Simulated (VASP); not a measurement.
**Electronic-structure run, with input and output: Ga2O3 (part 2 of 3)**

The same run, continued: Ga2O3 (C2/m, 10 atoms in the cell); Kohn-Sham DFT of a periodic cell, PBEsol, spin-orbit coupling, VASP PAW PBE potentials, recommended, no spin polarisation (VASP 6.6.1); cutoff 520 eV, 8×8×4 k-mesh, Gaussian smearing of 0.03 eV. The structure derives from an entry of the Crystallography Open Database.

Geometry of the input (Å; fractional positions):
```
6.1372  -1.5246  0.0078
6.1372  1.5246  0.0078
-1.3857  0.0000  5.6440
Ga 0.0904  0.0904  0.7952
Ga 0.9096  0.9096  0.2048
Ga 0.6587  0.6587  0.3142
Ga 0.3413  0.3413  0.6858
O  0.1652  0.1652  0.1093
O  0.8348  0.8348  0.8907
O  0.1732  0.1732  0.5628
O  0.8268  0.8268  0.4372
O  0.4962  0.4962  0.2560
O  0.5038  0.5038  0.7440
```

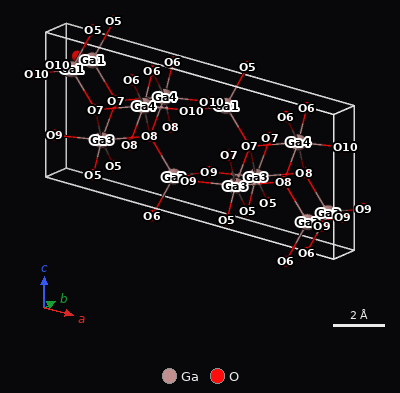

Figure 1. The structure as given in the input (ball-and-stick view of the cell 2 times as large as that of the calculation, set on its symmetry axes, seen slightly off an axis; bonded neighbours outside the cell are drawn too; atoms are numbered from 1 in the order of the input). An atom can appear more than once, as a periodic image.

**Parts of OUTCAR, continued**
```
 k-point     1 :       0.0000    0.0000    0.0000
  band No.  band energies     occupation
      1     -15.1850      1.00000
      2     -15.1850      1.00000
      3     -14.0019      1.00000
      4     -14.0019      1.00000
      5     -13.9781      1.00000
      6     -13.9781      1.00000
      7     -13.8674      1.00000
      8     -13.8674      1.00000
      9     -13.3905      1.00000
     10     -13.3905      1.00000
     11     -13.3817      1.00000
     12     -13.3817      1.00000
     13      -9.3524      1.00000
     14      -9.3524      1.00000
     15      -9.3259      1.00000
     16      -9.3259      1.00000
     17      -9.1832      1.00000
     18      -9.1832      1.00000
     19      -9.1505      1.00000
     20      -9.1505      1.00000
     21      -9.0784      1.00000
     22      -9.0784      1.00000
     23      -8.9700      1.00000
     24      -8.9700      1.00000
     25      -8.9695      1.00000
     26      -8.9695      1.00000
     27      -8.9083      1.00000
     28      -8.9083      1.00000
     29      -8.8570      1.00000
     30      -8.8570      1.00000
     31      -8.8456      1.00000
     32      -8.8456      1.00000
     33      -8.7679      1.00000
     34      -8.7679      1.00000
     35      -8.7328      1.00000
     36      -8.7328      1.00000
     37      -8.6570      1.00000
     38      -8.6570      1.00000
     39      -8.5694      1.00000
     40      -8.5694      1.00000
     41      -8.5684      1.00000
     42      -8.5684      1.00000
     43      -8.5266      1.00000
     44      -8.5266      1.00000
     45      -8.4874      1.00000
     46      -8.4874      1.00000
     47      -8.4038      1.00000
     48      -8.4038      1.00000
     49      -8.2731      1.00000
     50      -8.2731      1.00000
     51      -8.2533      1.00000
     52      -8.2533      1.00000
     53      -3.3888      1.00000
     54      -3.3888      1.00000
     55      -2.3151      1.00000
     56      -2.3151      1.00000
     57      -1.1371      1.00000
     58      -1.1371      1.00000
     59      -0.5404      1.00000
     60      -0.5404      1.00000
     61       0.1051      1.00000
     62       0.1051      1.00000
     63       0.9776      1.00000
     64       0.9776      1.00000
     65       1.0631      1.00000
     66       1.0631      1.00000
     67       1.4274      1.00000
     68       1.4274      1.00000
     69       1.6632      1.00000
     70       1.6632      1.00000
     71       1.7517      1.00000
     72       1.7517      1.00000
     73       1.9937      1.00000
     74       1.9937      1.00000
     75       2.0675      1.00000
     76       2.0675      1.00000
     77       2.6823      1.00000
     78       2.6823      1.00000
     79       2.9650      1.00000
     80       2.9650      1.00000
     81       2.9812      1.00000
     82       2.9812      1.00000
     83       3.1693      1.00000
     84       3.1693      1.00000
     85       3.3701      1.00000
     86       3.3701      1.00000
     87       3.6420      1.00000
     88       3.6420      1.00000
     89       5.8839      0.00000
     90       5.8839      0.00000
     91       9.1928      0.00000
     92       9.1928      0.00000
     93      10.1916      0.00000
     94      10.1916      0.00000
     95      10.2296      0.00000
     96      10.2296      0.00000
     97      11.2403      0.00000
     98      11.2403      0.00000
     99      12.1928      0.00000
    100      12.1928      0.00000

 k-point     2 :       0.1250   -0.0000    0.0000
  band No.  band energies     occupation
      1     -15.0629      1.00000
      2     -15.0629      1.00000
      3     -13.9839      1.00000
      4     -13.9839      1.00000
      5     -13.9530      1.00000
      6     -13.9530      1.00000
      7     -13.7833      1.00000
      8     -13.7833      1.00000
      9     -13.3938      1.00000
     10     -13.3938      1.00000
     11     -13.3817      1.00000
     12     -13.3817      1.00000
     13      -9.3450      1.00000
     14      -9.3450      1.00000
     15      -9.2933      1.00000
     16      -9.2933      1.00000
     17      -9.1886      1.00000
     18      -9.1886      1.00000
     19      -9.1323      1.00000
     20      -9.1323      1.00000
     21      -9.0881      1.00000
     22      -9.0881      1.00000
     23      -8.9951      1.00000
     24      -8.9951      1.00000
     25      -8.9353      1.00000
     26      -8.9352      1.00000
     27      -8.8712      1.00000
     28      -8.8712      1.00000
     29      -8.8553      1.00000
     30      -8.8553      1.00000
     31      -8.8171      1.00000
     32      -8.8171      1.00000
     33      -8.7659      1.00000
     34      -8.7659      1.00000
     35      -8.7159      1.00000
     36      -8.7159      1.00000
     37      -8.6604      1.00000
     38      -8.6604      1.00000
     39      -8.6065      1.00000
     40      -8.6065      1.00000
     41      -8.5405      1.00000
     42      -8.5405      1.00000
     43      -8.5014      1.00000
     44      -8.5014      1.00000
     45      -8.4249      1.00000
     46      -8.4249      1.00000
     47      -8.3723      1.00000
     48      -8.3723      1.00000
     49      -8.2991      1.00000
     50      -8.2991      1.00000
     51      -8.1456      1.00000
     52      -8.1456      1.00000
     53      -3.3116      1.00000
     54      -3.3116      1.00000
     55      -2.3012      1.00000
     56      -2.3012      1.00000
     57      -1.5000      1.00000
     58      -1.5000      1.00000
     59      -0.5760      1.00000
     60      -0.5759      1.00000
     61      -0.0622      1.00000
     62      -0.0622      1.00000
     63       0.7196      1.00000
     64       0.7196      1.00000
     65       1.0987      1.00000
     66       1.0987      1.00000
     67       1.1317      1.00000
     68       1.1318      1.00000
     69       1.5350      1.00000
     70       1.5350      1.00000
     71       1.6219      1.00000
     72       1.6219      1.00000
     73       1.9016      1.00000
     74       1.9016      1.00000
     75       1.9892      1.00000
     76       1.9892      1.00000
     77       2.1708      1.00000
     78       2.1708      1.00000
     79       2.6075      1.00000
     80       2.6075      1.00000
     81       2.7660      1.00000
     82       2.7660      1.00000
     83       3.0902      1.00000
     84       3.0902      1.00000
     85       3.2873      1.00000
     86       3.2874      1.00000
     87       3.6396      1.00000
     88       3.6396      1.00000
     89       6.7457      0.00000
     90       6.7457      0.00000
     91       9.4667      0.00000
     92       9.4667      0.00000
     93      10.4510      0.00000
     94      10.4511      0.00000
     95      10.7249      0.00000
     96      10.7249      0.00000
     97      11.7163      0.00000
     98      11.7164      0.00000
     99      12.1775      0.00000
    100      12.1775      0.00000

 k-point     3 :       0.2500   -0.0000    0.0000
  band No.  band energies     occupation
      1     -14.7330      1.00000
      2     -14.7330      1.00000
      3     -13.9359      1.00000
      4     -13.9359      1.00000
      5     -13.8415      1.00000
      6     -13.8415      1.00000
      7     -13.6609      1.00000
      8     -13.6609      1.00000
      9     -13.3968      1.00000
     10     -13.3968      1.00000
     11     -13.3816      1.00000
     12     -13.3816      1.00000
     13      -9.2906      1.00000
     14      -9.2906      1.00000
     15      -9.2493      1.00000
     16      -9.2493      1.00000
     17      -9.1885      1.00000
     18      -9.1885      1.00000
     19      -9.1266      1.00000
     20      -9.1266      1.00000
     21      -9.0536      1.00000
     22      -9.0536      1.00000
     23      -8.9881      1.00000
     24      -8.9881      1.00000
     25      -8.8912      1.00000
     26      -8.8912      1.00000
     27      -8.8483      1.00000
     28      -8.8483      1.00000
     29      -8.8208      1.00000
     30      -8.8208      1.00000
     31      -8.7857      1.00000
     32      -8.7857      1.00000
     33      -8.7582      1.00000
     34      -8.7582      1.00000
     35      -8.7121      1.00000
     36      -8.7121      1.00000
     37      -8.6609      1.00000
     38      -8.6609      1.00000
     39      -8.5733      1.00000
     40      -8.5733      1.00000
     41      -8.5306      1.00000
     42      -8.5306      1.00000
     43      -8.4826      1.00000
     44      -8.4826      1.00000
     45      -8.3543      1.00000
     46      -8.3543      1.00000
     47      -8.2213      1.00000
     48      -8.2213      1.00000
     49      -8.1753      1.00000
     50      -8.1753      1.00000
     51      -7.9974      1.00000
     52      -7.9974      1.00000
     53      -3.1464      1.00000
     54      -3.1464      1.00000
     55      -2.3988      1.00000
     56      -2.3988      1.00000
     57      -2.1815      1.00000
     58      -2.1815      1.00000
     59      -1.1772      1.00000
     60      -1.1772      1.00000
     61      -0.0493      1.00000
     62      -0.0493      1.00000
     63       0.1724      1.00000
     64       0.1724      1.00000
     65       0.3434      1.00000
     66       0.3434      1.00000
     67       0.5079      1.00000
     68       0.5079      1.00000
     69       1.0278      1.00000
     70       1.0278      1.00000
     71       1.3681      1.00000
     72       1.3681      1.00000
     73       1.4631      1.00000
     74       1.4631      1.00000
     75       1.7456      1.00000
     76       1.7456      1.00000
     77       2.2238      1.00000
     78       2.2238      1.00000
     79       2.4934      1.00000
     80       2.4934      1.00000
     81       2.5992      1.00000
     82       2.5992      1.00000
     83       2.9123      1.00000
     84       2.9123      1.00000
     85       3.1334      1.00000
     86       3.1334      1.00000
     87       3.6196      1.00000
     88       3.6196      1.00000
     89       8.2379      0.00000
     90       8.2379      0.00000
     91       9.7913      0.00000
     92       9.7913      0.00000
     93      10.4432      0.00000
     94      10.4432      0.00000
     95      11.4703      0.00000
     96      11.4703      0.00000
     97      11.9678      0.00000
     98      11.9678      0.00000
     99      12.6711      0.00000
    100      12.6711      0.00000

 k-point     4 :       0.3750   -0.0000   -0.0000
  band No.  band energies     occupation
      1     -14.3073      1.00000
      2     -14.3073      1.00000
      3     -13.8631      1.00000
      4     -13.8631      1.00000
      5     -13.7460      1.00000
      6     -13.7460      1.00000
      7     -13.6359      1.00000
      8     -13.6359      1.00000
      9     -13.3835      1.00000
     10     -13.3835      1.00000
     11     -13.3788      1.00000
     12     -13.3788      1.00000
     13      -9.2482      1.00000
     14      -9.2482      1.00000
     15      -9.2241      1.00000
     16      -9.2241      1.00000
     17      -9.1471      1.00000
     18      -9.1471      1.00000
     19      -9.1101      1.00000
     20      -9.1101      1.00000
     21      -9.0351      1.00000
     22      -9.0351      1.00000
     23      -8.9643      1.00000
     24      -8.9643      1.00000
     25      -8.8686      1.00000
     26      -8.8686      1.00000
     27      -8.8311      1.00000
     28      -8.8311      1.00000
     29      -8.7921      1.00000
     30      -8.7921      1.00000
     31      -8.7612      1.00000
     32      -8.7612      1.00000
     33      -8.7231      1.00000
     34      -8.7231      1.00000
     35      -8.7006      1.00000
     36      -8.7006      1.00000
     37      -8.6364      1.00000
     38      -8.6364      1.00000
     39      -8.5510      1.00000
     40      -8.5510      1.00000
     41      -8.5109      1.00000
     42      -8.5109      1.00000
     43      -8.4796      1.00000
     44      -8.4796      1.00000
     45      -8.2651      1.00000
     46      -8.2651      1.00000
     47      -8.1398      1.00000
     48      -8.1398      1.00000
     49      -7.9402      1.00000
     50      -7.9402      1.00000
     51      -7.8472      1.00000
     52      -7.8472      1.00000
     53      -3.0900      1.00000
     54      -3.0900      1.00000
     55      -2.8221      1.00000
     56      -2.8221      1.00000
     57      -2.6260      1.00000
     58      -2.6260      1.00000
     59      -1.4546      1.00000
     60      -1.4546      1.00000
     61      -1.2686      1.00000
     62      -1.2686      1.00000
     63      -0.2177      1.00000
     64      -0.2177      1.00000
     65       0.0948      1.00000
     66       0.0948      1.00000
     67       0.1095      1.00000
     68       0.1095      1.00000
     69       0.7433      1.00000
     70       0.7433      1.00000
     71       0.8621      1.00000
     72       0.8621      1.00000
     73       1.3471      1.00000
     74       1.3471      1.00000
     75       1.6434      1.00000
     76       1.6434      1.00000
     77       2.3509      1.00000
     78       2.3510      1.00000
     79       2.4252      1.00000
     80       2.4252      1.00000
     81       2.7421      1.00000
     82       2.7421      1.00000
     83       2.9324      1.00000
     84       2.9324      1.00000
     85       3.0537      1.00000
     86       3.0537      1.00000
     87       3.5753      1.00000
     88       3.5753      1.00000
     89       9.4258      0.00000
     90       9.4258      0.00000
     91       9.6716      0.00000
     92       9.6716      0.00000
     93      10.2149      0.00000
     94      10.2149      0.00000
     95      11.1015      0.00000
     96      11.1015      0.00000
     97      12.1947      0.00000
     98      12.1947      0.00000
     99      12.3697      0.00000
    100      12.3697      0.00000

 k-point     5 :       0.5000   -0.0000    0.0000
  band No.  band energies     occupation
      1     -14.0189      1.00000
      2     -14.0189      1.00000
      3     -13.8581      1.00000
      4     -13.8581      1.00000
      5     -13.7704      1.00000
      6     -13.7704      1.00000
      7     -13.6435      1.00000
      8     -13.6435      1.00000
      9     -13.3799      1.00000
     10     -13.3799      1.00000
     11     -13.3715      1.00000
     12     -13.3715      1.00000
     13      -9.2375      1.00000
     14      -9.2375      1.00000
     15      -9.2209      1.00000
     16      -9.2209      1.00000
     17      -9.1321      1.00000
     18      -9.1321      1.00000
     19      -9.0980      1.00000
     20      -9.0980      1.00000
     21      -9.0148      1.00000
     22      -9.0148      1.00000
     23      -8.9684      1.00000
     24      -8.9684      1.00000
     25      -8.8492      1.00000
     26      -8.8491      1.00000
     27      -8.8187      1.00000
     28      -8.8187      1.00000
     29      -8.7756      1.00000
     30      -8.7756      1.00000
     31      -8.7749      1.00000
     32      -8.7749      1.00000
     33      -8.6892      1.00000
     34      -8.6892      1.00000
     35      -8.6778      1.00000
     36      -8.6778      1.00000
     37      -8.6106      1.00000
     38      -8.6106      1.00000
     39      -8.5574      1.00000
     40      -8.5574      1.00000
     41      -8.4843      1.00000
     42      -8.4843      1.00000
     43      -8.4819      1.00000
     44      -8.4819      1.00000
     45      -8.2640      1.00000
     46      -8.2640      1.00000
     47      -8.1149      1.00000
     48      -8.1149      1.00000
     49      -7.8089      1.00000
     50      -7.8089      1.00000
     51      -7.7814      1.00000
     52      -7.7814      1.00000
     53      -3.2423      1.00000
     54      -3.2423      1.00000
     55      -2.9477      1.00000
     56      -2.9477      1.00000
     57      -2.5961      1.00000
     58      -2.5961      1.00000
     59      -2.0610      1.00000
     60      -2.0610      1.00000
     61      -1.3615      1.00000
     62      -1.3615      1.00000
     63      -0.5328      1.00000
     64      -0.5328      1.00000
     65       0.0303      1.00000
     66       0.0303      1.00000
     67       0.2359      1.00000
     68       0.2359      1.00000
     69       0.4952      1.00000
     70       0.4952      1.00000
     71       0.5183      1.00000
     72       0.5183      1.00000
     73       1.4936      1.00000
     74       1.4936      1.00000
     75       1.7461      1.00000
     76       1.7461      1.00000
     77       2.1277      1.00000
     78       2.1277      1.00000
     79       2.3431      1.00000
     80       2.3431      1.00000
     81       2.8887      1.00000
     82       2.8887      1.00000
     83       2.9356      1.00000
     84       2.9356      1.00000
     85       3.1862      1.00000
     86       3.1862      1.00000
     87       3.5471      1.00000
     88       3.5471      1.00000
     89       9.1244      0.00000
     90       9.1244      0.00000
     91      10.0031      0.00000
     92      10.0031      0.00000
     93      10.7226      0.00000
     94      10.7226      0.00000
     95      10.9683      0.00000
     96      10.9683      0.00000
     97      11.4859      0.00000
     98      11.4859      0.00000
     99      11.9792      0.00000
    100      11.9792      0.00000

 [... the levels of 18 k-points are left out ...]

 k-point    24 :       0.2500   -0.0000    0.2500
  band No.  band energies     occupation
      1     -14.6236      1.00000
      2     -14.6236      1.00000
      3     -14.0488      1.00000
      4     -14.0488      1.00000
      5     -13.8850      1.00000
      6     -13.8850      1.00000
      7     -13.6172      1.00000
      8     -13.6172      1.00000
      9     -13.4460      1.00000
     10     -13.4460      1.00000
     11     -13.3531      1.00000
     12     -13.3531      1.00000
     13      -9.2838      1.00000
     14      -9.2838      1.00000
     15      -9.2534      1.00000
     16      -9.2534      1.00000
     17      -9.1777      1.00000
     18      -9.1777      1.00000
     19      -9.1287      1.00000
     20      -9.1287      1.00000
     21      -9.0639      1.00000
     22      -9.0639      1.00000
     23      -8.9895      1.00000
     24      -8.9895      1.00000
     25      -8.8809      1.00000
     26      -8.8809      1.00000
     27      -8.8593      1.00000
     28      -8.8593      1.00000
     29      -8.8153      1.00000
     30      -8.8153      1.00000
     31      -8.7880      1.00000
     32      -8.7880      1.00000
     33      -8.7459      1.00000
     34      -8.7459      1.00000
     35      -8.7131      1.00000
     36      -8.7131      1.00000
     37      -8.6804      1.00000
     38      -8.6804      1.00000
     39      -8.5878      1.00000
     40      -8.5878      1.00000
     41      -8.5316      1.00000
     42      -8.5316      1.00000
     43      -8.4902      1.00000
     44      -8.4902      1.00000
     45      -8.4028      1.00000
     46      -8.4028      1.00000
     47      -8.2297      1.00000
     48      -8.2297      1.00000
     49      -8.1484      1.00000
     50      -8.1484      1.00000
```

Cost: the PBEsol band structure with spin-orbit coupling behind this (10 atoms in its input) took 26 min on 4 MPI ranks of Intel Xeon Platinum 8559C (Emerald Rapids). The command was `mpirun -np 4 vasp_ncl > vasp.out`. The host was shared, so the time is rough.
